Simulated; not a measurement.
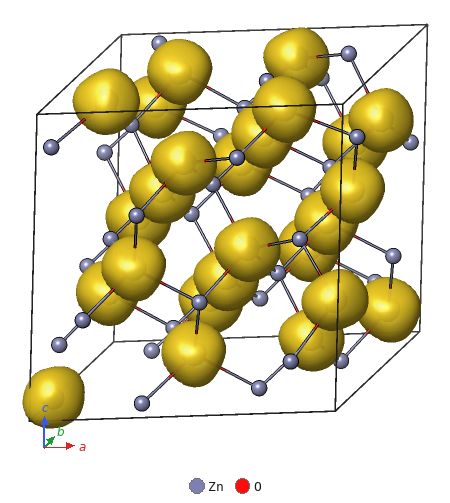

Zn$_{24}$O$_{25}$ (cell charge −1, with a compensating background) (cell with a defect). Isosurface of the ELF at 0.65 (yellow), seen slightly off an axis. Only the valence region is drawn (cores and ρ < 0.01 e/Å³ removed). Sticks mark near contacts.

Spin-polarised.

Computed with DFT PBE, scalar-relativistic, plane waves, PAW.

Core electrons are frozen (PAW), and the valence fields are smoothed inside the atomic spheres.

The calculation's input:

```
crystal:
  lattice:
    - [-3.2793907958, 5.6800714764, 5.2932332175]
    - [-3.2793907959, -5.6800714763, 5.2932332175]
    - [6.5587815918, -1.0e-10, 5.2932332175]
  atoms:
    - { symbol: Zn, position: [0.3342999604, 0.6689683614, 0.4943958672] }
    - { symbol: Zn, position: [0.6689683614, 0.4943958672, 0.3342999604] }
    - { symbol: Zn, position: [-0.0006817564, 0.8346330269, 0.6604810921] }
    - { symbol: Zn, position: [0.1678916215, 0.5165958225, 0.8276634395] }
    - { symbol: Zn, position: [0.5165958225, 0.8276634395, 0.1678916215] }
    - { symbol: Zn, position: [0.1676138558, 0.0029786869, 0.3276335955], spin: 0.1 }
    - { symbol: Zn, position: [0.4943958672, 0.3342999604, 0.6689683614] }
    - { symbol: Zn, position: [0.8346330269, 0.6604810921, -0.0006817564] }
    - { symbol: Zn, position: [0.8276634395, 0.1678916215, 0.5165958225] }
    - { symbol: Zn, position: [0.3276335955, 0.1676138558, 0.0029786869], spin: 0.1 }
    - { symbol: Zn, position: [0.6604810921, -0.0006817564, 0.8346330269] }
    - { symbol: Zn, position: [0.0029786869, 0.3276335955, 0.1676138558], spin: 0.1 }
    - { symbol: Zn, position: [0.3291123728, 0.5044118266, 0.1663804845] }
    - { symbol: Zn, position: [0.6583157041, 0.3392622294, 0.0005934389] }
    - { symbol: Zn, position: [0.0005934389, 0.6583157041, 0.3392622294] }
    - { symbol: Zn, position: [0.1663804845, 0.3291123728, 0.5044118266] }
    - { symbol: Zn, position: [0.4973144712, 0.6722029649, 0.8305944103] }
    - { symbol: Zn, position: [0.1654136089, 0.8453082107, 0.0027065805], spin: 0.1 }
    - { symbol: Zn, position: [0.5044118266, 0.1663804845, 0.3291123728] }
    - { symbol: Zn, position: [0.8305944103, 0.4973144712, 0.6722029649] }
    - { symbol: Zn, position: [0.8453082107, 0.0027065805, 0.1654136089], spin: 0.1 }
    - { symbol: Zn, position: [0.3392622294, 0.0005934389, 0.6583157041] }
    - { symbol: Zn, position: [0.6722029649, 0.8305944103, 0.4973144712] }
    - { symbol: Zn, position: [0.0027065805, 0.1654136089, 0.8453082107], spin: 0.1 }
    - { symbol: O, position: [0.4636854016, 0.7931152148, 0.6198363658] }
    - { symbol: O, position: [0.7931152148, 0.6198363658, 0.4636854016] }
    - { symbol: O, position: [0.1346755504, 0.9560145168, 0.7731761522] }
    - { symbol: O, position: [0.288871805, 0.6414175908, 0.9615699794] }
    - { symbol: O, position: [0.6414175908, 0.9615699794, 0.288871805] }
    - { symbol: O, position: [0.2977553111, 0.1279961762, 0.4545940927] }
    - { symbol: O, position: [0.6198363658, 0.4636854016, 0.7931152148] }
    - { symbol: O, position: [0.9560145168, 0.7731761522, 0.1346755504] }
    - { symbol: O, position: [0.9615699794, 0.288871805, 0.6414175908] }
    - { symbol: O, position: [0.4545940927, 0.2977553111, 0.1279961762] }
    - { symbol: O, position: [0.7731761522, 0.1346755504, 0.9560145168] }
    - { symbol: O, position: [0.1279961762, 0.4545940927, 0.2977553111] }
    - { symbol: O, position: [0.4646508314, 0.623912498, 0.2915826877] }
    - { symbol: O, position: [0.7938345296, 0.4538573891, 0.1271697104] }
    - { symbol: O, position: [0.1271697104, 0.7938345296, 0.4538573891] }
    - { symbol: O, position: [0.2915826877, 0.4646508314, 0.623912498] }
    - { symbol: O, position: [0.6299129684, 0.7891592821, 0.956931469] }
    - { symbol: O, position: [0.3171807587, 0.9563976763, 0.1342317453], spin: 0.1 }
    - { symbol: O, position: [0.623912498, 0.2915826877, 0.4646508314] }
    - { symbol: O, position: [0.956931469, 0.6299129684, 0.7891592821] }
    - { symbol: O, position: [0.9563976763, 0.1342317453, 0.3171807587], spin: 0.1 }
    - { symbol: O, position: [0.4538573891, 0.1271697104, 0.7938345296] }
    - { symbol: O, position: [0.7891592821, 0.956931469, 0.6299129684] }
    - { symbol: O, position: [0.1342317453, 0.3171807587, 0.9563976763], spin: 0.1 }
    - { symbol: O, position: [0.0463048657, 0.0463048657, 0.0463048657], spin: 0.1 }
  host:
    lattice:
      - [3.2793907959, 0.0, 0.0]
      - [-1.6396953979, 2.8400357382, 0.0]
      - [0.0, 0.0, 5.2932332175]
    atoms:
      - { symbol: Zn, position: [0.6666666667, 0.3333333333, 0.5006044103] }
      - { symbol: Zn, position: [0.3333333333, 0.6666666667, 0.0006044103] }
      - { symbol: O, position: [0.6666666667, 0.3333333333, 0.8797055897] }
      - { symbol: O, position: [0.3333333333, 0.6666666667, 0.3797055897] }
total_charge: -1
basis:
  ecutwfc: 420
  xc_grid: 2
kpoints:
  mp_grid: { grid: [2, 2, 2], shift: [0.5, 0.5, 0.5] }
hamiltonian:
  xc: pbe
scf:
  occupations: { method: gaussian, width: 0.01 }
output:
  forces: true
  stress: false
  eigenvalues: true
  populations: true
  charged_corrections:
    defect_position: [0.06944444, 0.06944444, 0.06944444]
    epsilon: [[10.5527, 0.0, 0.0], [0.0, 10.5527, 0.0], [0.0, 0.0, 11.5861]]
  write_density: true
  write_potential: true
  elf: true
  volumetric_format: npy
magnetization:
  spin_polarized: true
relax:
  adjacent_minimum: "off"
  f_tol: 0.025
  max_steps: 45
```

Command:

```sh
dft run input.yaml --threads 4 --pin off --max-ram 6144MiB --backend cpu --events-out ev --progress --plain --runs-dir out
```

The fields are those of the relaxed geometry.

Describe the localisation domains.

Answer. The ELF exceeds this value in 25 regions wrapped around O (the valence shell of each), counted in one cell of 49 atoms. Any copies at cell faces, edges or corners count once. Along the contacts the grid gives the following. Zn–O (1.92 Å): the ELF peaks at about 0.85 in the valence shell of O, 0.6 Å from its nucleus, and is about 0.25 at the midpoint (no shared electron pair shows on this line). Zn–O (1.98 Å): the ELF peaks at about 0.85 in the valence shell of O, 0.6 Å from its nucleus, and is about 0.25 at the midpoint (no localised pair shows between them).

The PBE relaxation behind this (49 atoms in its input) took 5 min of wall time on 4 threads of Arm Neoverse V1, with a peak memory of 3.1 GiB. The machine was shared with other jobs. The program was a development build.
